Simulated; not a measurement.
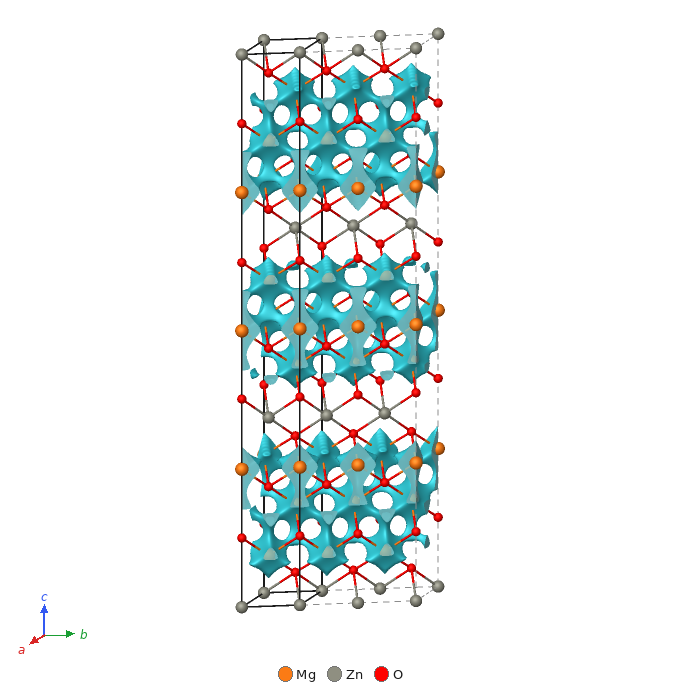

Bond-valence mismatch map for Mg2+ in Mg₃ZnO₄ in space group R-3m: the teal surface encloses the points where |V − 2| < 1 v.u. (1×3×1 cells, view slightly off an axis). Pale faces close the region where the drawn box cuts it.

At each point the valence sum V of a Mg2+ ion is computed from the anions within 5 Å (s = exp((R0 − d)/b), R0 fitted to published crystal structures with b = 0.37 Å; R0: Mg2+–O 1.677 Å). Points too close to the other cations are excluded (2.1 Å from Zn). The other Mg2+ ions are ignored. This is an empirical screen for pathways, not an energy calculation.

The cell is taken from the geometry relaxed with the program, DFT PBE, scalar-relativistic, plane waves, PAW.

```yaml
crystal:
  lattice:
    - [3.02439, 0.00000, 0.00000]
    - [-1.51219, 2.61920, 0.00000]
    - [0.00000, 0.00000, 29.56442]
  atoms:
    - { symbol: Mg, position: [0.00000, 0.00000, 0.75036] }
    - { symbol: Mg, position: [0.66667, 0.33333, 0.83333] }
    - { symbol: Mg, position: [0.33333, 0.66667, 0.91631] }
    - { symbol: Zn, position: [0.00000, 0.00000, 0.00000] }
    - { symbol: O, position: [0.00000, 0.00000, 0.87479] }
    - { symbol: O, position: [0.66667, 0.33333, 0.95679] }
    - { symbol: O, position: [0.66667, 0.33333, 0.70988] }
    - { symbol: O, position: [0.33333, 0.66667, 0.79188] }
    - { symbol: Mg, position: [0.66667, 0.33333, 0.08369] }
    - { symbol: Mg, position: [0.33333, 0.66667, 0.16667] }
    - { symbol: Mg, position: [0.00000, 0.00000, 0.24964] }
    - { symbol: Zn, position: [0.66667, 0.33333, 0.33333] }
    - { symbol: O, position: [0.66667, 0.33333, 0.20812] }
    - { symbol: O, position: [0.33333, 0.66667, 0.29012] }
    - { symbol: O, position: [0.33333, 0.66667, 0.04321] }
    - { symbol: O, position: [0.00000, 0.00000, 0.12521] }
    - { symbol: Mg, position: [0.33333, 0.66667, 0.41703] }
    - { symbol: Mg, position: [0.00000, 0.00000, 0.50000] }
    - { symbol: Mg, position: [0.66667, 0.33333, 0.58297] }
    - { symbol: Zn, position: [0.33333, 0.66667, 0.66667] }
    - { symbol: O, position: [0.33333, 0.66667, 0.54145] }
    - { symbol: O, position: [0.00000, 0.00000, 0.62345] }
    - { symbol: O, position: [0.00000, 0.00000, 0.37655] }
    - { symbol: O, position: [0.66667, 0.33333, 0.45855] }
```

**How are the low-mismatch regions connected (counting the regions that come within 0.6 Å of a Mg site)?**

The regions form a two-dimensional network in layers parallel to (001).

**At which mismatch do paths open?**

From a mismatch of about 0.80 v.u. the regions form a two-dimensional network in layers parallel to (001). No third dimension opens below 1.4 v.u. These are grid estimates, good to about 0.1 v.u.

**What is the valence sum at the Mg sites themselves?**

Between 1.79 and 1.82 v.u., against the formal 2.

The PBE cell relaxation behind this (8 atoms in its input) needed 42 s of wall time on 2 threads of Intel Xeon 6975P-C (Granite Rapids), with a peak memory of 0.77 GiB. The command was `dft run input.yaml --threads 2 --pin off --max-ram 5120MiB --backend cpu --events-out ev --progress --plain --runs-dir out`. The host was shared, and the program was a development build.
